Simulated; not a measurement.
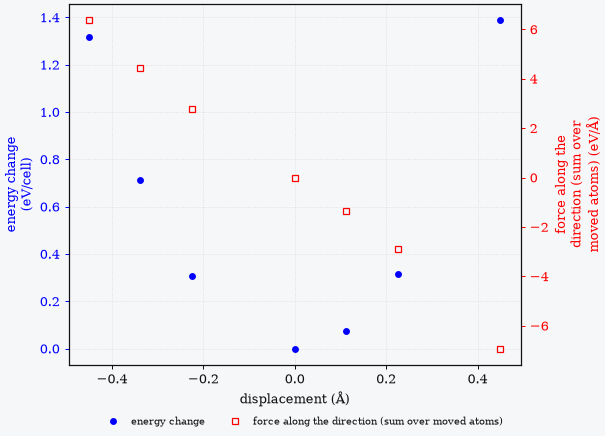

Plotted: energy change and force along the direction (sum over moved atoms) against displacement for InGaN₂, space group P3m1 (No. 156).

The given structure:
```yaml
crystal:
  lattice:
    - [3.35356, 0.00000, 0.00000]
    - [-1.67678, 2.90426, 0.00000]
    - [0.00000, 0.00000, 5.49971]
  atoms:
    - { symbol: In, position: [0.00000, 0.00000, 0.99711] }
    - { symbol: Ga, position: [0.66667, 0.33333, 0.49592] }
    - { symbol: N, position: [0.66667, 0.33333, 0.14601] }
    - { symbol: N, position: [0.00000, 0.00000, 0.60256] }
```

How it was computed, with an electronic-structure code: one atom of a crystal moved along a line, all else fixed, by plane-wave density functional theory with PAW datasets, free energies less that of the undisturbed cell; scalar-relativistic. Level: PBEsol, no spin polarisation.

wave cutoff 420 eV; k mesh 12×12×6; occupations Gaussian; smearing width 0.03 eV; k shift (0, 0, 0) (mesh steps); start relaxed; moved atom 4; direction (0, −0.6106, −0.7919) (Cartesian unit vector).

The points at displacement −0.1125 Å, 0.3375 Å and 0.3938 Å are left out of the plot. What values does the calculation give there?

| displacement (Å) | energy change (eV/cell) | force along the direction (sum over moved atoms) (eV/Å) |
| --- | --- | --- |
| −0.1125 | 0.08 | 1.3 |
| 0.3375 | 0.74 | −4.7 |
| 0.3938 | 1.03 | −5.8 |

Time and hardware: 10 of the runs behind this (PBEsol single point; inputs of 4 atoms) took 9.1 to 23 s of wall time each (median 17 s), on one thread of Intel Xeon 6975P-C (Granite Rapids). Launch command: `dft run input.yaml --threads 1 --pin off --max-ram 2560MiB --backend cpu --events-out ev --progress --plain --runs-dir out`. The hosts were shared, so the times are rough. The program was a development build.
